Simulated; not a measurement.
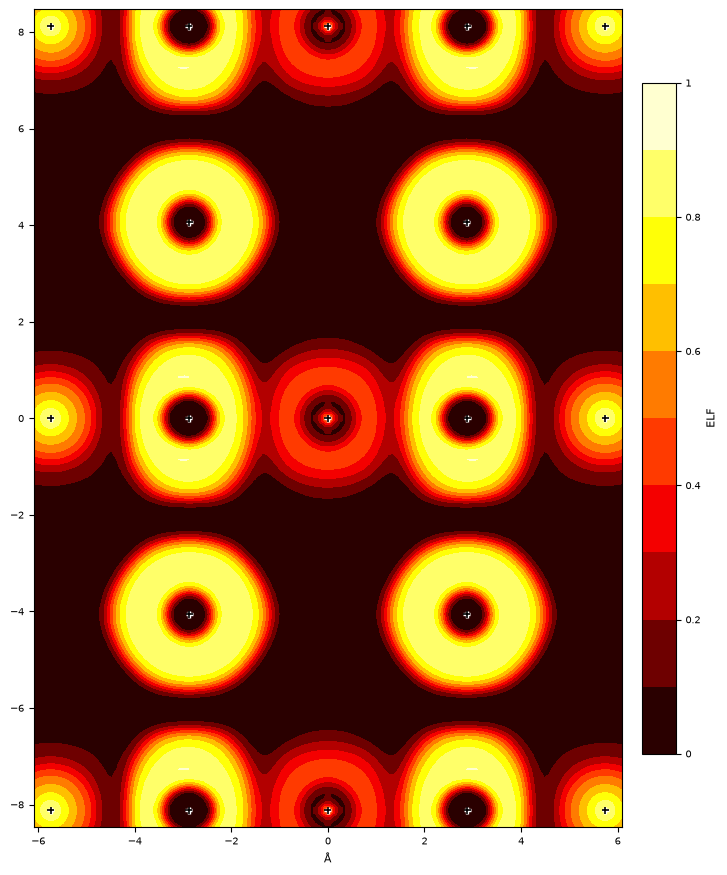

The ELF on a plane through atoms (crosses mark nuclei in the plane).

These are results of Kohn-Sham DFT of a periodic cell, PBE, built-in PAW, not measurements.

Candidates:
A. Cs2AgBiBr6, a = 11.48 Å, b = 11.48 Å, c = 11.48 Å, α = 90.00°, β = 90.00°, γ = 90.00°. Space group Fm-3m.
B. HfO2, a = 3.59 Å, b = 3.59 Å, c = 5.17 Å, α = 90.00°, β = 90.00°, γ = 90.00°. Space group P4₂/nmc; a cell that goes back to a database of computed crystals (as listed there, or changed since), not necessarily the ambient phase; computed pressure about 4 GPa in this cell.

Which candidate gave the map?

Candidate A: Cs2AgBiBr6 on the (110) plane of the conventional cell, which holds Bi, Cs, Ag and Br. Ag–Br (2.86 Å): the ELF is about 0.20 at the midpoint. Bi–Br (2.89 Å): the ELF is about 0.35 at the midpoint.

Timing: of two timed runs behind this (inputs of 6 to 10 atoms), the shorter needed 6.9 s of wall time and the longer 11 s, on 2 to 4 threads of AMD EPYC 7B13 (Zen 3) or Intel Xeon Platinum 8581C (Emerald Rapids). The hosts were shared, so the times are rough. The program was a development build.
